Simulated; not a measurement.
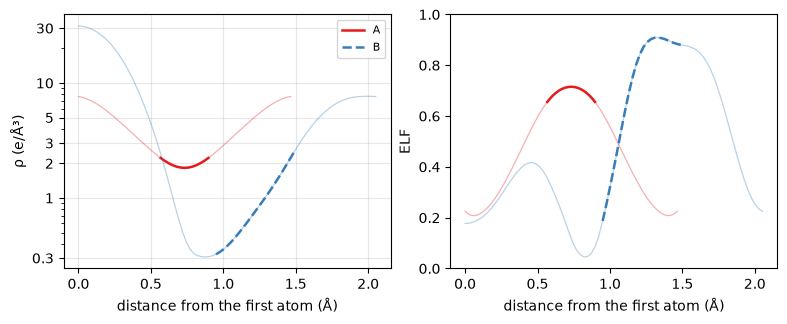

The picture shows: MgO2. Valence charge density (pseudo) and electron localisation function along straight lines between neighbouring atoms. Thin, pale parts lie inside the atomic spheres.

Space group Pa-3; a cell that goes back to a database of computed crystals (as listed there, or changed since), not necessarily the ambient phase.

Level of theory: Kohn-Sham DFT of a periodic cell, LDA, built-in PAW.

Core electrons are frozen (PAW), and the valence fields are smoothed inside the atomic spheres.

```cif
data_structure
_symmetry_space_group_name_H-M 'P 1'
_symmetry_Int_Tables_number 1
_cell_length_a 4.7739
_cell_length_b 4.7739
_cell_length_c 4.7739
_cell_angle_alpha 90.000
_cell_angle_beta 90.000
_cell_angle_gamma 90.000
_cell_volume 108.80
loop_
_atom_site_label
_atom_site_type_symbol
_atom_site_fract_x
_atom_site_fract_y
_atom_site_fract_z
_atom_site_occupancy
Mg1 Mg 0.00000 0.00000 0.00000 1
Mg2 Mg 0.50000 0.00000 0.50000 1
Mg3 Mg 0.50000 0.50000 0.00000 1
Mg4 Mg 0.00000 0.50000 0.50000 1
O1 O 0.58855 0.91145 0.08855 1
O2 O 0.91145 0.08855 0.58855 1
O3 O 0.08855 0.58855 0.91145 1
O4 O 0.41145 0.41145 0.41145 1
O5 O 0.58855 0.58855 0.58855 1
O6 O 0.91145 0.41145 0.08855 1
O7 O 0.08855 0.91145 0.41145 1
O8 O 0.41145 0.08855 0.91145 1
```

**Which curve belongs to which contact (Mg–O and O–O)? The first atom named is at distance zero.**

Curve A: O–O (1.46 Å): the density is about 1.8 e/Å³ at the midpoint; the ELF peaks at about 0.70 between the atoms. Curve B: Mg–O (2.05 Å): the density is about 0.38 e/Å³ at the midpoint; the ELF peaks at about 0.90 in the valence shell of O, 0.7 Å from its nucleus, and is about 0.40 at the midpoint: a closed-shell, largely ionic contact.

Run time: the LDA cell relaxation behind this (12 atoms in its input) took 15 s of wall time on 4 threads of Arm Neoverse V2, with a peak memory of 0.55 GiB. Command: `dft run input.yaml --threads 4 --pin off --max-ram 11264MiB --backend cpu --events-out ev --progress --plain --runs-dir out`. The host was shared with other jobs. The program was a development build.
